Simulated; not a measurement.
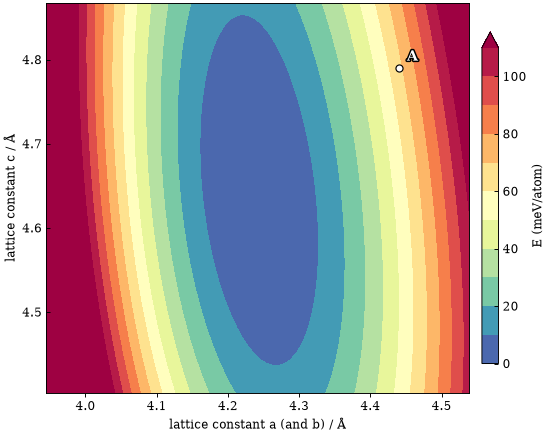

SrAlSi (P-6m2, No. 187; 3 atoms in the cell). The energy is mapped over the lattice constants a and c of the conventional cell. First axis: lattice constant a (and b). Second axis: lattice constant c. Nothing is relaxed (symmetry fixes all fractional coordinates). The grid has 7 × 7 points. Energies: meV/atom, counted from the lowest grid point. Level of theory: DFT PBEsol, scalar-relativistic, plane waves, PAW. Settings: cutoff 420 eV, k-mesh 12×12×8 in the order of the run's cell vectors, gaussian smearing 0.15 eV, no spin polarisation.

In the figure: filled contours, one colour for all values above the top of the scale, the point A. Between grid points the surface is interpolated.

Question: Is A at rest? If not, where is it pushed?

Answer: A, at lattice constant a (and b) = 4.440 Å, lattice constant c = 4.790 Å, is not a stationary point. The computed force is 530 meV/atom for each Å towards smaller values of lattice constant a (and b) and 119 meV/atom for each Å towards smaller values of lattice constant c.

The run behind this (3 atoms in its input) needed 15 min on one thread of Arm Neoverse N1. Launch command: `dft run input.yaml --threads 1 --pin off --max-ram 2048MiB --backend cpu --events-out ev --progress --plain --runs-dir out`. The host was shared, and the program was a development build.
